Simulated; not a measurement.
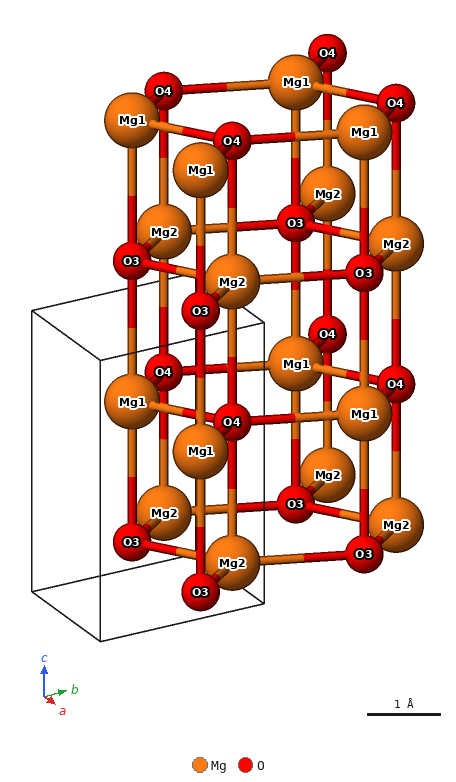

The input geometry (ball-and-stick view of the cell of the calculation, repeated 2 × 2 × 2, seen slightly off an axis; atoms are numbered from 1 in the order of the input). Near neighbours in the crystal (not all of them lie inside the picture): Mg has 5 O at 1.89 to 1.98 Å; O has 5 Mg at 1.89 to 1.98 Å.

# Phonon calculation, with input and output: MgO

MgO (P6₃/mmc, 4 atoms in the cell), computed with DFT PBEsol, scalar-relativistic, plane waves, PAW, no spin polarisation.

The structure derives from a Materials Project entry. It belongs to a series of runs on one base structure; here: zone-centre phonons at 35 GPa. Figures and captions count atoms from 1; the log counts them from 0 in places.

Output
```
Engine: dft, aarch64-unknown-linux-gnu
Pseudopotentials: kind: paw
Pseudopotential: Mg, paw, valence charge 10, recommended cutoff 420 eV (normal), Mg.paw
Pseudopotential: O, paw, valence charge 6, recommended cutoff 420 eV (normal), O.paw
Functional definition: PBEsol
  exchange = pbesol_x
  correlation = pbesol_c
Crystal: 4 atoms, lattice volume = 36.866 Å³
Basis set: ecut = 420 eV, 745 PW (Γ), exchange–correlation on 48×48×60 points (8 copies of the dense FFT grid, shifted against one another)
Bands: 20, of which v1, the nominal top of the filled ones, is band 16 counted from 1 (15 counted from 0)
Symmetry: 24 space group operations
k-points: 242 of 864 (irreducible under 2 space group operations, time reversal used)
Non-local potential: Mg, projectors of the file, l = 0: 3, l = 1: 2, l = 2: 1
Non-local potential: O, projectors of the file, l = 0: 2, l = 1: 2, l = 2: 1
PAW form: soft (Blöchl's): semilocal exchange-correlation on the pseudo side does not see the compensation charge
PAW frozen core: Mg, regenerated for the run's functional, and the local potential with it (the file was generated under x = pbe(κ = 0.804, μ = 0.2195149727645171), c = pbe(β = 0.06672455060314922))
PAW frozen core: O, regenerated for the run's functional, and the local potential with it (the file was generated under x = pbe(κ = 0.804, μ = 0.2195149727645171), c = pbe(β = 0.06672455060314922))
PAW one-centre angular grid: Mg, 110 points (default); XC on 64 Gauss nodes
PAW one-centre angular grid: O, 110 points (default); XC on 64 Gauss nodes
Initial density: superposition of atomic densities (neutral atoms: chi_scale 0, normalization atom), corrected by the library's trained network
Initial wavefunctions: pseudopotential atomic-orbital guess
Functional: x = pbesol(κ = 0.804, μ = 0.12345679012345678), c = pbesol(β = 0.046)
SCF iter   1: F=—  HF=-4950.803696 eV  |F-HF|=—  |Δ(HF+E_count)|=         —  Δρ=1.50e-2  dr2=6.32e-2  ethr=1.77e-3  ⟨swp⟩=4.8  Hψ=20358  notcnv=0  defer=480
preconditioner: auto → none  [insulator: Δε(μ)=4.065 eV  Ē_g=16.390 eV  n_scr=8 (ndim 8)  ℏωp=24.5 eV  f_vac=0.029  ε∞_Penn≈3.2]
SCF iter   2: F=—  HF=-4950.787047 eV  |F-HF|=—  |Δ(HF+E_count)|=   1.66e-2  Δρ=6.42e-3  dr2=9.64e-3  ethr=1.98e-4  ⟨swp⟩=2.0  Hψ=9183  notcnv=0  defer=481
SCF iter   3: F=—  HF=-4950.783899 eV  |F-HF|=—  |Δ(HF+E_count)|=   3.15e-3  Δρ=9.45e-4  dr2=1.25e-4  ethr=3.01e-5  ⟨swp⟩=2.0  Hψ=7062  notcnv=0  defer=484
SCF iter   4: F=—  HF=-4950.783904 eV  |F-HF|=—  |Δ(HF+E_count)|=   5.11e-6  Δρ=1.58e-4  dr2=3.42e-6  ethr=3.90e-7  ⟨swp⟩=2.1  Hψ=8655  notcnv=0  defer=460
SCF iter   5: F=—  HF=-4950.783908 eV  |F-HF|=—  |Δ(HF+E_count)|=   4.63e-6  Δρ=3.24e-5  dr2=1.35e-7  ethr=1.07e-8  ⟨swp⟩=2.0  Hψ=8023  notcnv=0  defer=16
SCF iter   6: F=—  HF=-4950.783908 eV  |F-HF|=—  |Δ(HF+E_count)|=   1.36e-7  Δρ=4.22e-6  dr2=2.15e-9  ethr=4.23e-10  ⟨swp⟩=2.0  Hψ=8370  notcnv=0  defer=12
SCF iter   7: F=-4950.783908 eV  HF=-4950.783908 eV  |F-HF|=0.00e0  |Δ(HF+E_count)|=   1.52e-9  Δρ=2.66e-7  dr2=8.99e-12  ethr=1.00e-12  ⟨swp⟩=8.0  Hψ=27768  notcnv=0
SCF 1 converged in 7 iterations: F = -4950.783908 eV  dr2 = 8.99e-12
  greatest PAW one-centre occupation: 1.000 electrons in one spin orbital (limit 2), on the Mg atom at site 1 (counted from 0), in its partial waves of l = 1
DFPT response loops at Γ: preconditioner auto → none (the input reference at scf.mixing.eps_inf says where Resta's filter doesn't serve); β = 0.50; Broyden in place of MSR1
── the response to a field inside a basis, on 12×12×6 k-points: an SCF that follows is theirs, and a resumed run solves both again ──
Bands: 17, of which v1, the nominal top of the filled ones, is band 16 counted from 1 (15 counted from 0)
k-points: 126 of 864 (irreducible under 8 space group operations)
Initial density: handed on by an earlier stage of this run
Initial wavefunctions: pseudopotential atomic-orbital guess (no wavefunctions were taken with the density)
Eigensolver: Dense (126 Hₖ)
SCF iter   1: F=—  HF=-4950.786651 eV  |F-HF|=—  |Δ(HF+E_count)|=         —  Δρ=5.78e-4  dr2=1.93e-5  ethr=1.00e-1
preconditioner: auto → none  [insulator: Δε(μ)=4.612 eV  Ē_g=13.006 eV  n_scr=8 (ndim 8)  ℏωp=24.5 eV  f_vac=0.026  ε∞_Penn≈4.5]
SCF iter   2: F=—  HF=-4950.786654 eV  |F-HF|=—  |Δ(HF+E_count)|=   3.10e-6  Δρ=2.55e-4  dr2=6.10e-6  ethr=6.02e-8
SCF iter   3: F=—  HF=-4950.786656 eV  |F-HF|=—  |Δ(HF+E_count)|=   1.64e-6  Δρ=1.18e-4  dr2=9.47e-7  ethr=1.91e-8
SCF iter   4: F=-4950.786656 eV  HF=-4950.786656 eV  |F-HF|=5.12e-9  |Δ(HF+E_count)|=   3.21e-7  Δρ=7.63e-6  dr2=6.74e-9  ethr=2.96e-9
SCF 1 converged in 4 iterations: F = -4950.786656 eV  dr2 = 6.74e-9
DFPT response loops at Γ: mixed as the last ones told, above
SCF converged after 7 iterations
Free energy (F): -4950.783908 eV
Harris-Foulkes:  -4950.783908 eV  (|F-HF|=0.00e0)
Internal energy: -4950.783908 eV  (E = F + TS)
E sigma→0 (E₀):  -4950.783908 eV
Fermi energy:    8.192310 eV
--- Per-component energies (eV) ---
  E_band       = -576.339200
  E_kinetic    = 519.520023
  E_local      = -3434.258738  (includes V_loc(G=0)·N_el)
  E_nonlocal   = 288.737502
  E_hartree    = 1219.874135
  E_xc         = -210.479119
  E_vxc        = -271.315799  (∫ρ·V_xc dr)
  E_paw        = -865.024086  (= ΣΔE_a)
  E_vpaw       = -118.775623  (= ΣTr[D̂ρ^β])
  E_aug_tail   = 0.005040  (compensation charges beyond the density's cutoff)
  E_ewald      = -2469.346966
  E_core_change = 0.188300  (= ΣΔE_core)
  E_smearing   = -0.000000  (= −TS)
  E_closure    = 0.000000  (closes the sum)
  Σ components = -4950.783908   (vs F -4950.783908, Δ=0.00e0)
--- Band table (eV; the first three rows and the last of 242) ---
  k-point 0: bands = ["-63.1177", "-63.0885", "-30.1447", "-30.0905", "-30.0905", "-30.0380", "-30.0380", "-29.9931", "-9.5543", "-7.6331", "3.8310", "6.0827", "6.0827", "7.1053", "7.1053", "8.1923", "12.4243", "19.0097", "21.6630", "21.9097"]
  k-point 1: bands = ["-63.1158", "-63.0905", "-30.1361", "-30.0870", "-30.0870", "-30.0415", "-30.0415", "-30.0050", "-9.4235", "-7.7559", "3.9939", "6.1438", "6.1438", "7.0289", "7.0289", "7.6420", "12.9528", "18.3363", "21.7484", "21.7484"]
  k-point 2: bands = ["-63.1104", "-63.0958", "-30.1117", "-30.0772", "-30.0772", "-30.0510", "-30.0510", "-30.0360", "-9.0659", "-8.0989", "4.5044", "6.3158", "6.3158", "6.5085", "6.8258", "6.8258", "14.1108", "16.9864", "21.7371", "21.7371"]
  k-point 241: bands = ["-63.1010", "-63.1010", "-30.1579", "-30.1579", "-30.0802", "-30.0802", "-30.0111", "-30.0111", "-8.0923", "-8.0923", "3.8625", "3.8625", "5.5476", "5.5476", "7.4996", "7.4996", "16.4067", "16.4067", "21.1025", "21.1025"]
--- Phonons (Γ-DFPT): 4 representative perturbations + reference, on 242 of 864 k-points (Σ response iterations 14) ---
  k mesh reduced under 2 symmetry operations, with k and −k counted as one. Each operation leaves every solved perturbation unchanged. A smaller set is not considered because the run solves the response to a homogeneous field
  ASR residual: 1.695e-4 → 0.000e0 eV/Å²; symmetrization residual: 1.282e-6 eV/Å²
  ASR residual per site (eV/Å²): 1.70e-4 1.70e-4 3.39e-5 3.39e-5
  Γ frequencies (cm⁻¹): 0.00 0.00 0.00 307.88 307.88 464.59 535.72 664.21 664.21 686.79 686.79 695.11
  ε∞ (high-frequency dielectric tensor):
        2.949285     0.000000     0.000000
        0.000000     2.949285    -0.000000
        0.000000    -0.000000     2.932624
  ε⁰ (static dielectric tensor: ions relaxed, cell fixed):
        4.803713     0.000000     0.000000
        0.000000     4.803713     0.000000
        0.000000     0.000000     6.564731
  ε⁰ − ε∞ (ionic part):
        1.854428     0.000000     0.000000
        0.000000     1.854428     0.000000
        0.000000     0.000000     3.632107
  softest optical mode at Γ: 307.88 cm⁻¹; the repairs (sum rule, projections) moved no ω² at Γ by more than (1.47 cm⁻¹)²
  Born effective charges Z* (e; rows j = field, columns β = displacement):
    site 0:
         1.71956    0.00000    0.00000
         0.00000    1.71956   -0.00000
         0.00000   -0.00000    1.94098
    site 1:
         1.71956    0.00000    0.00000
         0.00000    1.71956   -0.00000
         0.00000   -0.00000    1.94098
    site 2:
        -1.71956   -0.00000   -0.00000
        -0.00000   -1.71956    0.00000
        -0.00000    0.00000   -1.94098
    site 3:
        -1.71956   -0.00000   -0.00000
        -0.00000   -1.71956    0.00000
        -0.00000    0.00000   -1.94098
  Z* charge neutrality: 9.293e-4 e pre-enforcement
  solved inside a basis spanned on kpoints, on 12×12×6 k-points, its susceptibility summed on 12×12×10: ε∞ is read to err by 6.2e-3, Z* by 1.1e-2 e (field_mesh: kpoints solves on kpoints); Z* is corrected for what the basis lacks
  optical modes at Γ without the LO–TO term, one row a degenerate level:
      ω (cm⁻¹)  modes    IR ((D/Å)²/amu)
        307.88      2             0.0000
        464.59      1             0.0000
        535.72      1            18.0175
        664.21      2            28.2823
        686.79      2             0.0000
        695.11      1             0.0000
  optical modes at Γ + LO–TO along q̂ = [1.0000, 0.0000, 0.0000]:
      ω (cm⁻¹)  modes    IR ((D/Å)²/amu)
        307.88      2             0.0000
        464.59      1             0.0000
        535.72      1            18.0175
        664.21      1            14.1411
        686.79      2             0.0000
        695.11      1             0.0000
        847.69      1            14.1411
  optical modes at Γ + LO–TO along q̂ = [0.0000, 1.0000, 0.0000]:
      ω (cm⁻¹)  modes    IR ((D/Å)²/amu)
        307.88      2             0.0000
        464.59      1             0.0000
        535.72      1            18.0175
        664.21      1            14.1411
        686.79      2             0.0000
        695.11      1             0.0000
        847.69      1            14.1411
  optical modes at Γ + LO–TO along q̂ = [0.0000, 0.0000, 1.0000]:
      ω (cm⁻¹)  modes    IR ((D/Å)²/amu)
        307.88      2             0.0000
        464.59      1             0.0000
        664.21      2            28.2823
        686.79      2             0.0000
        695.11      1             0.0000
        801.52      1            18.0175
```

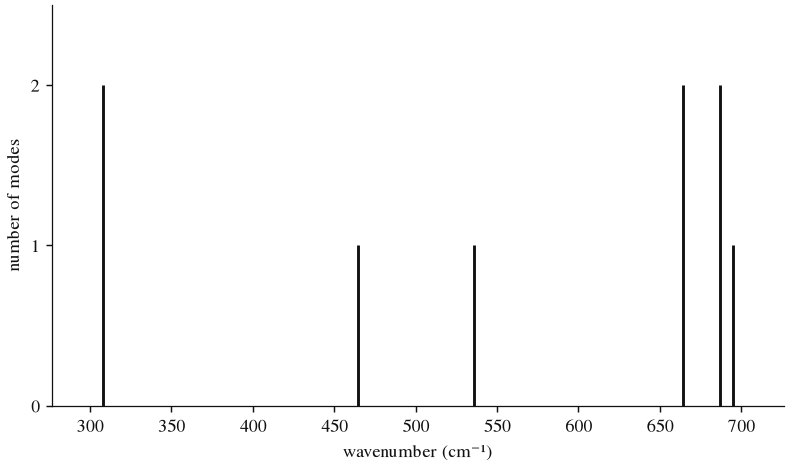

Optical phonons at the zone centre (no LO–TO term); neighbouring modes closer than 3 cm⁻¹ are counted in one stick. 9 modes from 308 to 695 cm⁻¹, none imaginary.

This output came from the following input.

Input
```yaml
crystal:
  lattice:
    - [3.2786507091, 0.0, 0.0]
    - [-1.6393253546, 2.8393948042, 0.0]
    - [0.0, 0.0, 3.9600779035]
  atoms:
    - { symbol: Mg, position: [0.6666666667, 0.3333333333, 0.75] }
    - { symbol: Mg, position: [0.3333333333, 0.6666666667, 0.25] }
    - { symbol: O, position: [0.6666666667, 0.3333333333, 0.25] }
    - { symbol: O, position: [0.3333333333, 0.6666666667, 0.75] }
basis:
  ecutwfc: 420
kpoints:
  mp_grid: { grid: [12, 12, 6] }
hamiltonian:
  xc: pbesol
scf:
  occupations: { method: fixed }
output:
  eigenvalues: true
phonons:
  method: dfpt
  dielectric: true
  rigid_motions: translations
  eigenvectors: true
```

Launch command:
```bash
dft run input.yaml --threads 1 --pin off --max-ram 3072MiB --backend cpu --events-out ev --progress --plain --runs-dir out
```

Summary

- outcome: converged
- space group (tolerance 0.01 Å): P6₃/mmc (194)
- electrons treated: 32
- free energy: −4950.7839 eV
- Fermi energy: 8.192 eV
- gap on the k-point mesh: 4.23 eV
- ε∞ (xx, yy, zz): 2.95, 2.95, 2.93
- Born charges (mean of the diagonal): Mg1, Mg2 (1.79 e); O3, O4 (−1.79 e)
- hardware: 1 thread of Arm Neoverse V1, 24 GiB of memory available, shared host
- wall time: 3.2 min
- peak memory: 1 GiB
